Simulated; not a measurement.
Geometry relaxation, with input and output: Hf8SnSi7O32 (charge −1) (part 4 of 4)

Hf8SnSi7O32 (defect cell, 48 atoms in the cell, total charge −1); DFT PBE, scalar-relativistic, plane waves, PAW, spin-polarised; cutoff 420 eV, 2×2×2 k-mesh, Gaussian smearing of 0.01 eV, collinear spins. The structure derives from an entry of the Crystallography Open Database. It belongs to a series of runs on one base structure; here: Sn on a Si site (b), charge -1, atoms relaxed at the host's cell.

### Trajectory as extended XYZ, continued
```
48
Lattice="0.0000 -6.6455 -6.0144 6.6455 0.0000 6.0144 -6.6455 0.0000 6.0144" Properties=species:S:1:pos:R:3:forces:R:3 step=2 energy=-154455.11013
Hf   -3.3227    0.0000    4.5108    0.0000   0.0000   0.0000
Hf    0.0000   -3.3227    7.6174    0.0000   0.0000  -0.0927
Hf    3.3227    0.0000    4.5108    0.0000   0.0000   0.0000
Hf    0.0000   -3.3227    1.4043    0.0000   0.0000   0.0927
Hf    0.0000    0.0185    6.1065    0.0000  -0.2546   0.1087
Hf   -3.3413   -3.3227    2.9152    0.2546   0.0000  -0.1087
Hf    0.0000   -0.0185    0.0920    0.0000   0.2546   0.1087
Hf    3.3413   -3.3227    2.9152   -0.2546   0.0000  -0.1087
Sn    0.0000   -3.3227    4.5108    0.0000   0.0000   0.0000
Si   -3.3227    0.0000    7.5181    0.0000   0.0000   0.0000
Si    0.0000   -3.3227   -1.5036    0.0000   0.0000   0.0000
Si    3.3227    0.0000    7.5181    0.0000   0.0000   0.0000
Si    0.0000   -0.0635    3.0818    0.0000  -0.0612  -0.0976
Si   -3.3863   -3.3227   -0.0746   -0.0612   0.0000   0.0976
Si    0.0000    0.0635    9.0962    0.0000   0.0612  -0.0976
Si    3.3863   -3.3227   -0.0746    0.0612   0.0000   0.0976
O     0.0000   -1.2369    1.9258    0.0000   0.0606  -0.0100
O    -3.4224   -4.5498   -1.1489    0.0815  -0.0244   0.0820
O     0.0000   -1.2016    8.0947    0.0000   0.1092   0.2156
O     3.4224   -4.5498   -1.1489   -0.0815  -0.0244   0.0820
O     1.3436   -3.3227    3.0953    0.5418   0.0000  -0.6782
O    -2.1035    0.0612    6.4390   -0.1463   0.0388   0.0483
O    -5.4130   -3.3227    3.4512   -0.0072   0.0000   0.0670
O     4.5419   -6.7067    0.4245   -0.1463  -0.0388   0.0483
O    -3.2231   -2.0957    4.8655   -0.0815   0.0244   0.0820
O     0.0000   -5.4439   -3.9342    0.0000  -0.1092   0.2156
O     3.2231   -2.0957    4.8655    0.0815   0.0244   0.0820
O     0.0000   -5.4086    1.9258    0.0000  -0.0606  -0.0100
O    -1.3436   -3.3227    3.0953   -0.5418   0.0000  -0.6782
O    -4.5419   -0.0612    6.4390    0.1463  -0.0388   0.0483
O     5.4130   -3.3227    3.4512    0.0072   0.0000   0.0670
O     2.1035    0.0612    6.4390    0.1463   0.0388   0.0483
O     0.0000   -1.9791    5.9264    0.0000   0.5418   0.6782
O    -3.3840   -5.4263    2.5827   -0.0388  -0.1463  -0.0483
O     0.0000   -2.0903   -0.4440    0.0000  -0.0072  -0.0670
O     3.3840   -5.4263    2.5827    0.0388  -0.1463  -0.0483
O    -2.0858   -3.3227    7.0959   -0.0606   0.0000   0.0100
O     1.2271   -0.0997    4.1561    0.0244   0.0815  -0.0820
O    -2.1212   -3.3227    0.9270   -0.1092   0.0000  -0.2156
O     1.2271    0.0997   10.1706    0.0244  -0.0815  -0.0820
O     0.0000   -4.6664    5.9264    0.0000  -0.5418   0.6782
O     3.3840   -1.2192    2.5827    0.0388   0.1463  -0.0483
O     0.0000   -4.5552   -0.4440    0.0000   0.0072  -0.0670
O    -3.3840   -1.2192    2.5827   -0.0388   0.1463  -0.0483
O    -1.2271   -0.0997    4.1561   -0.0244   0.0815  -0.0820
O     2.0858   -3.3227    7.0959    0.0606   0.0000   0.0100
O    -1.2271    0.0997   10.1706   -0.0244  -0.0815  -0.0820
O     2.1212   -3.3227    0.9270    0.1092   0.0000  -0.2156
48
Lattice="0.0000 -6.6455 -6.0144 6.6455 0.0000 6.0144 -6.6455 0.0000 6.0144" Properties=species:S:1:pos:R:3:forces:R:3 step=3 energy=-154455.18345
Hf   -3.3227    0.0000    4.5108    0.0000   0.0000   0.0000
Hf    0.0000   -3.3227    7.6381    0.0000   0.0000   0.0274
Hf    3.3227    0.0000    4.5108    0.0000   0.0000   0.0000
Hf    0.0000   -3.3227    1.3835    0.0000   0.0000  -0.0274
Hf    0.0000    0.0118    6.1270    0.0000   0.0799  -0.0039
Hf   -3.3345   -3.3227    2.8947   -0.0799   0.0000   0.0039
Hf    0.0000   -0.0118    0.1125    0.0000  -0.0799  -0.0039
Hf    3.3345   -3.3227    2.8947    0.0799   0.0000   0.0039
Sn    0.0000   -3.3227    4.5108    0.0000   0.0000   0.0000
Si   -3.3227    0.0000    7.5181    0.0000   0.0000   0.0000
Si    0.0000   -3.3227   -1.5036    0.0000   0.0000   0.0000
Si    3.3227    0.0000    7.5181    0.0000   0.0000   0.0000
Si    0.0000   -0.0728    3.0932    0.0000   0.0606  -0.0376
Si   -3.3956   -3.3227   -0.0860    0.0606   0.0000   0.0376
Si    0.0000    0.0728    9.1077    0.0000  -0.0606  -0.0376
Si    3.3956   -3.3227   -0.0860   -0.0606   0.0000   0.0376
O     0.0000   -1.2367    1.9279    0.0000   0.0358   0.0349
O    -3.4240   -4.5520   -1.1562   -0.0561   0.0310   0.0511
O     0.0000   -1.2006    8.1243    0.0000   0.1103   0.1414
O     3.4240   -4.5520   -1.1562    0.0561   0.0310   0.0511
O     1.3533   -3.3227    3.0407   -0.2456   0.0000   0.2911
O    -2.1080    0.0735    6.4396   -0.0147   0.0124   0.0184
O    -5.4087   -3.3227    3.4563   -0.0023   0.0000   0.0314
O     4.5375   -6.7190    0.4251   -0.0147  -0.0124   0.0184
O    -3.2215   -2.0935    4.8582    0.0561  -0.0310   0.0511
O     0.0000   -5.4449   -3.9046    0.0000  -0.1103   0.1414
O     3.2215   -2.0935    4.8582   -0.0561  -0.0310   0.0511
O     0.0000   -5.4088    1.9279    0.0000  -0.0358   0.0349
O    -1.3533   -3.3227    3.0407    0.2456   0.0000   0.2911
O    -4.5375   -0.0735    6.4396    0.0147  -0.0124   0.0184
O     5.4087   -3.3227    3.4563    0.0023   0.0000   0.0314
O     2.1080    0.0735    6.4396    0.0147   0.0124   0.0184
O     0.0000   -1.9694    5.9810    0.0000  -0.2456  -0.2911
O    -3.3962   -5.4308    2.5821   -0.0124  -0.0147  -0.0184
O     0.0000   -2.0860   -0.4491    0.0000  -0.0023  -0.0314
O     3.3962   -5.4308    2.5821    0.0124  -0.0147  -0.0184
O    -2.0860   -3.3227    7.0938   -0.0358   0.0000  -0.0349
O     1.2292   -0.1013    4.1635   -0.0310  -0.0561  -0.0511
O    -2.1222   -3.3227    0.8974   -0.1103   0.0000  -0.1414
O     1.2292    0.1013   10.1779   -0.0310   0.0561  -0.0511
O     0.0000   -4.6761    5.9810    0.0000   0.2456  -0.2911
O     3.3962   -1.2147    2.5821    0.0124   0.0147  -0.0184
O     0.0000   -4.5595   -0.4491    0.0000   0.0023  -0.0314
O    -3.3962   -1.2147    2.5821   -0.0124   0.0147  -0.0184
O    -1.2292   -0.1013    4.1635    0.0310  -0.0561  -0.0511
O     2.0860   -3.3227    7.0938    0.0358   0.0000  -0.0349
O    -1.2292    0.1013   10.1779    0.0310   0.0561  -0.0511
O     2.1222   -3.3227    0.8974    0.1103   0.0000  -0.1414
48
Lattice="0.0000 -6.6455 -6.0144 6.6455 0.0000 6.0144 -6.6455 0.0000 6.0144" Properties=species:S:1:pos:R:3:forces:R:3 step=4 energy=-154455.19581
Hf   -3.3227    0.0000    4.5108    0.0000   0.0000   0.0000
Hf    0.0000   -3.3227    7.6378    0.0000   0.0000  -0.0027
Hf    3.3227    0.0000    4.5108    0.0000   0.0000   0.0000
Hf    0.0000   -3.3227    1.3839    0.0000   0.0000   0.0027
Hf    0.0000    0.0100    6.1236    0.0000   0.0196   0.0048
Hf   -3.3328   -3.3227    2.8980   -0.0196   0.0000  -0.0048
Hf    0.0000   -0.0100    0.1092    0.0000  -0.0196   0.0048
Hf    3.3328   -3.3227    2.8980    0.0196   0.0000  -0.0048
Sn    0.0000   -3.3227    4.5108    0.0000   0.0000   0.0000
Si   -3.3227    0.0000    7.5181    0.0000   0.0000   0.0000
Si    0.0000   -3.3227   -1.5036    0.0000   0.0000   0.0000
Si    3.3227    0.0000    7.5181    0.0000   0.0000   0.0000
Si    0.0000   -0.0778    3.0916    0.0000   0.0355  -0.0258
Si   -3.4005   -3.3227   -0.0844    0.0355   0.0000   0.0258
Si    0.0000    0.0778    9.1060    0.0000  -0.0355  -0.0258
Si    3.4005   -3.3227   -0.0844   -0.0355   0.0000   0.0258
O     0.0000   -1.2373    1.9234    0.0000   0.0049   0.0174
O    -3.4346   -4.5519   -1.1537    0.0014   0.0081   0.0204
O     0.0000   -1.1980    8.1275    0.0000   0.0089   0.0241
O     3.4346   -4.5519   -1.1537   -0.0014   0.0081   0.0204
O     1.3477   -3.3227    3.0511   -0.0223   0.0000  -0.0019
O    -2.1080    0.0737    6.4397    0.0037   0.0173  -0.0007
O    -5.4084   -3.3227    3.4572    0.0200   0.0000   0.0342
O     4.5375   -6.7192    0.4253    0.0037  -0.0173  -0.0007
O    -3.2109   -2.0936    4.8607   -0.0014  -0.0081   0.0204
O     0.0000   -5.4475   -3.9014    0.0000  -0.0089   0.0241
O     3.2109   -2.0936    4.8607    0.0014  -0.0081   0.0204
O     0.0000   -5.4082    1.9234    0.0000  -0.0049   0.0174
O    -1.3477   -3.3227    3.0511    0.0223   0.0000  -0.0019
O    -4.5375   -0.0737    6.4397   -0.0037  -0.0173  -0.0007
O     5.4084   -3.3227    3.4572   -0.0200   0.0000   0.0342
O     2.1080    0.0737    6.4397   -0.0037   0.0173  -0.0007
O     0.0000   -1.9750    5.9705    0.0000  -0.0223   0.0019
O    -3.3965   -5.4308    2.5819   -0.0173   0.0037   0.0007
O     0.0000   -2.0857   -0.4500    0.0000   0.0200  -0.0342
O     3.3965   -5.4308    2.5819    0.0173   0.0037   0.0007
O    -2.0855   -3.3227    7.0983   -0.0049   0.0000  -0.0174
O     1.2291   -0.1119    4.1609   -0.0081   0.0014  -0.0204
O    -2.1248   -3.3227    0.8942   -0.0089   0.0000  -0.0241
O     1.2291    0.1119   10.1754   -0.0081  -0.0014  -0.0204
O     0.0000   -4.6705    5.9705    0.0000   0.0223   0.0019
O     3.3965   -1.2147    2.5819    0.0173  -0.0037   0.0007
O     0.0000   -4.5598   -0.4500    0.0000  -0.0200  -0.0342
O    -3.3965   -1.2147    2.5819   -0.0173  -0.0037   0.0007
O    -1.2291   -0.1119    4.1609    0.0081   0.0014  -0.0204
O     2.0855   -3.3227    7.0983    0.0049   0.0000  -0.0174
O    -1.2291    0.1119   10.1754    0.0081  -0.0014  -0.0204
O     2.1248   -3.3227    0.8942    0.0089   0.0000  -0.0241
48
Lattice="0.0000 -6.6455 -6.0144 6.6455 0.0000 6.0144 -6.6455 0.0000 6.0144" Properties=species:S:1:pos:R:3:forces:R:3 step=5 energy=-154455.19661
Hf   -3.3227    0.0000    4.5108    0.0000   0.0000   0.0000
Hf    0.0000   -3.3227    7.6375    0.0000   0.0000  -0.0025
Hf    3.3227    0.0000    4.5108    0.0000   0.0000   0.0000
Hf    0.0000   -3.3227    1.3841    0.0000   0.0000   0.0025
Hf    0.0000    0.0107    6.1230    0.0000   0.0061  -0.0031
Hf   -3.3334   -3.3227    2.8987   -0.0061   0.0000   0.0031
Hf    0.0000   -0.0107    0.1085    0.0000  -0.0061  -0.0031
Hf    3.3334   -3.3227    2.8987    0.0061   0.0000   0.0031
Sn    0.0000   -3.3227    4.5108    0.0000   0.0000   0.0000
Si   -3.3227    0.0000    7.5181    0.0000   0.0000   0.0000
Si    0.0000   -3.3227   -1.5036    0.0000   0.0000   0.0000
Si    3.3227    0.0000    7.5181    0.0000   0.0000   0.0000
Si    0.0000   -0.0762    3.0903    0.0000   0.0170  -0.0076
Si   -3.3990   -3.3227   -0.0830    0.0170   0.0000   0.0076
Si    0.0000    0.0762    9.1047    0.0000  -0.0170  -0.0076
Si    3.3990   -3.3227   -0.0830   -0.0170   0.0000   0.0076
O     0.0000   -1.2364    1.9231    0.0000  -0.0035   0.0099
O    -3.4335   -4.5518   -1.1521   -0.0066  -0.0063   0.0026
O     0.0000   -1.1992    8.1269    0.0000   0.0015   0.0141
O     3.4335   -4.5518   -1.1521    0.0066  -0.0063   0.0026
O     1.3473   -3.3227    3.0515    0.0040   0.0000  -0.0080
O    -2.1081    0.0771    6.4397    0.0064   0.0056  -0.0026
O    -5.4078   -3.3227    3.4583    0.0107   0.0000   0.0164
O     4.5374   -6.7226    0.4253    0.0064  -0.0056  -0.0026
O    -3.2120   -2.0937    4.8624    0.0066   0.0063   0.0026
O     0.0000   -5.4463   -3.9020    0.0000  -0.0015   0.0141
O     3.2120   -2.0937    4.8624   -0.0066   0.0063   0.0026
O     0.0000   -5.4090    1.9231    0.0000   0.0035   0.0099
O    -1.3473   -3.3227    3.0515   -0.0040   0.0000  -0.0080
O    -4.5374   -0.0771    6.4397   -0.0064  -0.0056  -0.0026
O     5.4078   -3.3227    3.4583   -0.0107   0.0000   0.0164
O     2.1081    0.0771    6.4397   -0.0064   0.0056  -0.0026
O     0.0000   -1.9755    5.9701    0.0000   0.0040   0.0080
O    -3.3999   -5.4308    2.5819   -0.0056   0.0064   0.0026
O     0.0000   -2.0850   -0.4511    0.0000   0.0107  -0.0164
O     3.3999   -5.4308    2.5819    0.0056   0.0064   0.0026
O    -2.0863   -3.3227    7.0986    0.0035   0.0000  -0.0099
O     1.2290   -0.1107    4.1593    0.0063  -0.0066  -0.0026
O    -2.1236   -3.3227    0.8948   -0.0015   0.0000  -0.0141
O     1.2290    0.1107   10.1737    0.0063   0.0066  -0.0026
O     0.0000   -4.6700    5.9701    0.0000  -0.0040   0.0080
O     3.3999   -1.2147    2.5819    0.0056  -0.0064   0.0026
O     0.0000   -4.5605   -0.4511    0.0000  -0.0107  -0.0164
O    -3.3999   -1.2147    2.5819   -0.0056  -0.0064   0.0026
O    -1.2290   -0.1107    4.1593   -0.0063  -0.0066  -0.0026
O     2.0863   -3.3227    7.0986   -0.0035   0.0000  -0.0099
O    -1.2290    0.1107   10.1737   -0.0063   0.0066  -0.0026
O     2.1236   -3.3227    0.8948    0.0015   0.0000  -0.0141
```

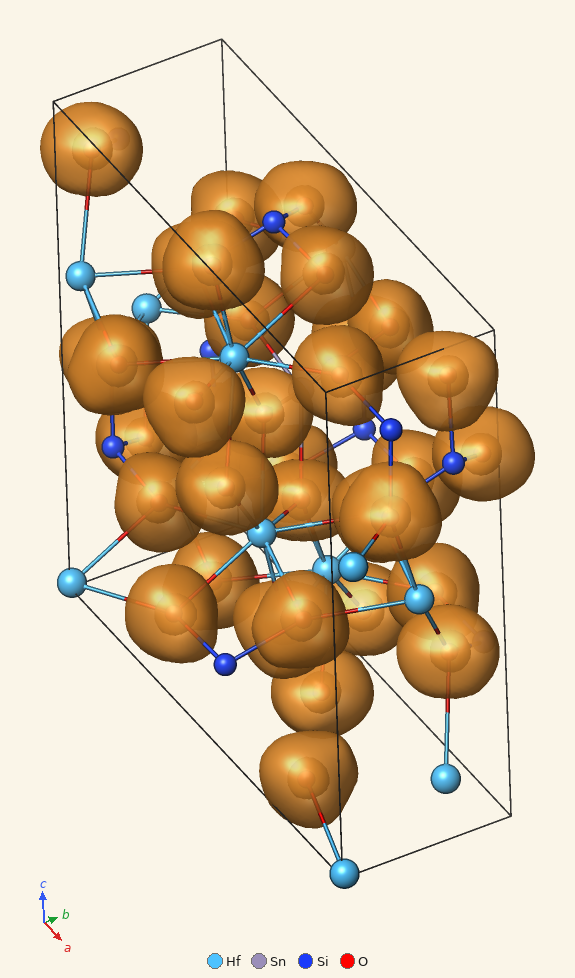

Figure 1. Isosurface of the ELF at 0.7 (orange), seen slightly off an axis. Core shells and regions of very low density are left out. Sticks mark near contacts. The outline is the calculation cell. Profiles from the grid: Si–O (1.61 Å): the ELF peaks at about 0.85 between the atoms, which marks a shared but strongly polarised pair. Sn–O (1.99 Å): the ELF is about 0.25 at the midpoint. The fields are those of the smooth PAW valence density.

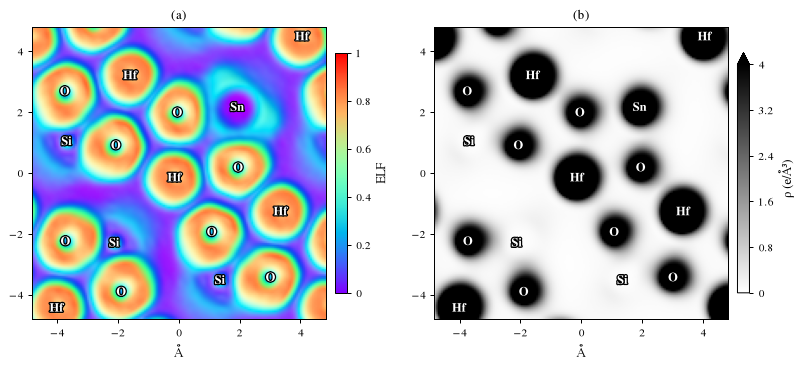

Figure 2. (a) electron localisation function; (b) valence charge density (pseudo) on the (100) plane of the calculation cell. Sn–O (1.99 Å): ρ at the midpoint is about 0.78 e/Å³; the ELF is about 0.25 at the midpoint. Hf–O (1.99 Å): ρ is about 0.99 e/Å³ halfway; the ELF peaks at about 0.85 in the valence shell of O, 0.6 Å from its nucleus, and drops to about 0.20 between the two atoms. Hf–O (2.14 Å): ρ is about 0.65 e/Å³ halfway; the ELF peaks at about 0.85 in the valence shell of O, 0.6 Å from its nucleus, and drops to about 0.15 between the two atoms. Hf–O (2.18 Å): ρ is about 0.57 e/Å³ halfway; the ELF peaks at about 0.85 in the valence shell of O, 0.6 Å from its nucleus, and drops to about 0.15 between the two atoms. Away from the nuclei the density in this plane falls to 0.04 e/Å³ at its lowest. The strong features right at Hf lie inside the PAW spheres (semicore, d or f shells) and say nothing about bonding.

### Key numbers

- outcome: converged
- electrons treated: 443
- free energy: −154455.1966 eV
- Fermi energy: 14.174 eV
- gap on the k-point mesh: 0.35 eV
- net moment of the cell: 1.00 μB
- integrated absolute moment: 1.06 μB
- final volume: 531.23 Å³
- largest force (length of the vector) at the end: 0.020 eV/Å
- wall time: 2.3 min (CPU time 9.1 min)
- peak memory: 3.2 GiB

### Remarks

The cell is charged and computed with a neutralising background, so its energy and pressure depend on the cell and aren't those of a real crystal. Spin–orbit coupling is left out, which matters for Hf.

Hardware used: 4 threads of Intel Xeon 6975P-C (Granite Rapids). The machine was shared, and the program was a development build.
